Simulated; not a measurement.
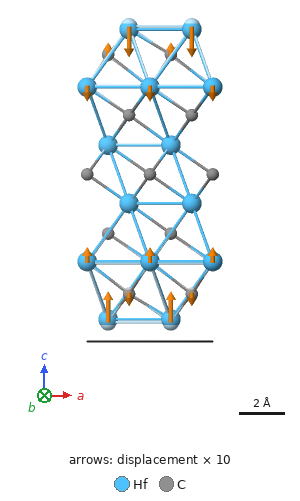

This is a relaxation of a slab of composition Hf6C5 (cut from the Fm-3m phase). The starting structure is drawn faded, the final one solid; orange arrows show the displacements, 10 times their true length.

A ball-and-stick model of the 2 × 2 repeat of the cell, outlined in the plane, without the vacuum, seen along the b axis.

Case: (1 1 1) slab, atoms relaxed. The slab is the (1 1 1) face of HfC.

Level of theory: DFT PBEsol, scalar-relativistic, plane waves, PAW. Set-up: plane-wave cutoff 420 eV; k-point mesh 12 × 12 × 1; occupations gaussian; smearing width 0.1 eV; no spin polarisation; dipole correction; atoms relaxed in a fixed cell; force threshold 0.02 eV/Å; at most 60 steps.

Q: Which element moves most?

A: Hafnium: up to 0.14 Å, against 0.06 Å for carbon.

Q: What happened in the run?

A: The largest moves relative to the structure's centre, 0.14 Å, are those of Hf atoms. Largest moves by element: Hf 0.14 Å, C 0.06 Å. The cell stays as it was. Some distances before and after: C–Hf 2.304 → 2.194 Å, C–Hf 2.304 → 2.384 Å, Hf–Hf 3.258 → 3.203 Å, C–Hf 2.304 → 2.261 Å. Bond angles that change, for instance: Hf–C–Hf 180.0° → 173.1°, Hf–C–Hf 90.0° → 95.9°, Hf–C–Hf 90.0° → 86.2°. After 5 geometry steps the energy has fallen by 0.364 eV per cell of the calculation. The largest force component goes from 1.6 to 0.00096 eV/Å.

Time and hardware: the PBEsol relaxation behind this (11 atoms in its input) took 3.2 min of wall time on one thread of Intel Xeon 6975P-C (Granite Rapids), with a peak memory of 0.76 GiB. The command was `dft run input.yaml --threads 1 --pin off --max-ram 2560MiB --backend cpu --events-out ev --progress --plain --runs-dir out`. The host was shared with other jobs. The program was a development build.
